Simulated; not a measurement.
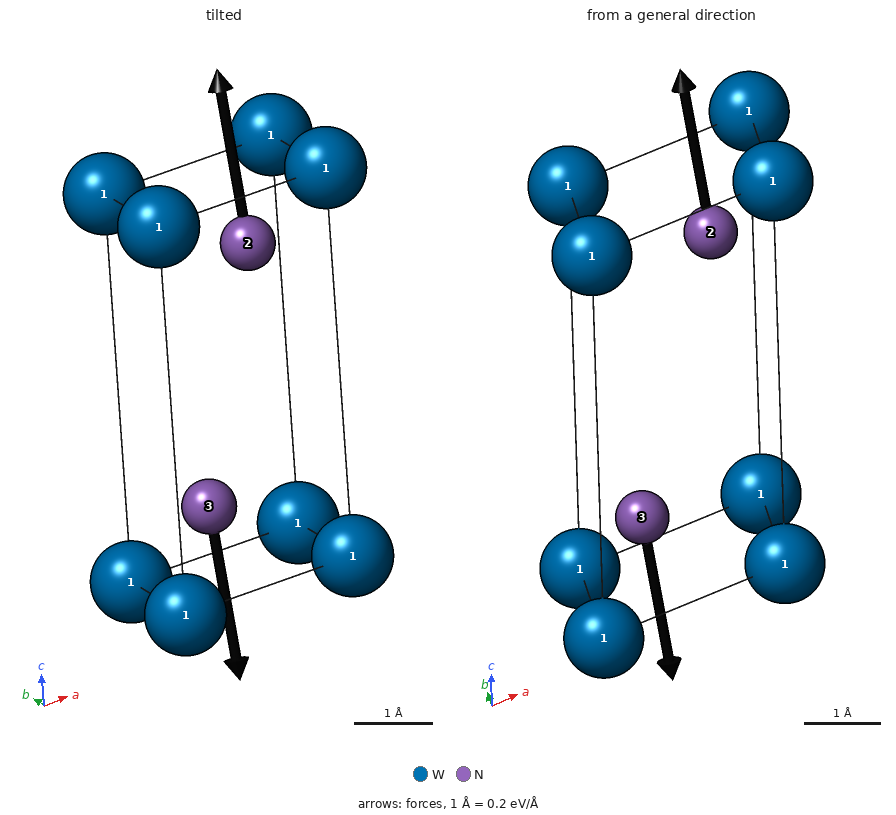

Shown here is a spheres-only view of the crystal, taken slightly off an axis and from a general direction. Lines trace the edges of the cell (the run's own, in a reduced setting). The arrows are the computed forces on the atoms.

System: WN₂. Theory: DFT, HSE06, plane waves, PAW. Numerical settings: plane waves up to 420 eV, k-points about 0.41 Å⁻¹ apart, Fermi-Dirac smearing of 0.02 eV, no spin polarisation.

### Is the structure at a minimum of the energy?

No. The atoms still feel forces of up to about 0.39 eV/Å, far above a usual threshold of 0.01 to 0.03 eV/Å.

### On which atom is the force largest?

N2 and N3, about 0.39 eV/Å.

The cell started as a structure as deposited in the Crystallography Open Database. The cell was then strained or its atoms displaced on purpose. The program was used for an electronic-structure calculation on it.

Time and hardware: the HSE06 single point behind this (3 atoms in its input) needed 49 s of wall time on 4 threads of Arm Neoverse V1, with a peak memory of 1.5 GiB. The host was shared, so the time is rough. The program was a development build.
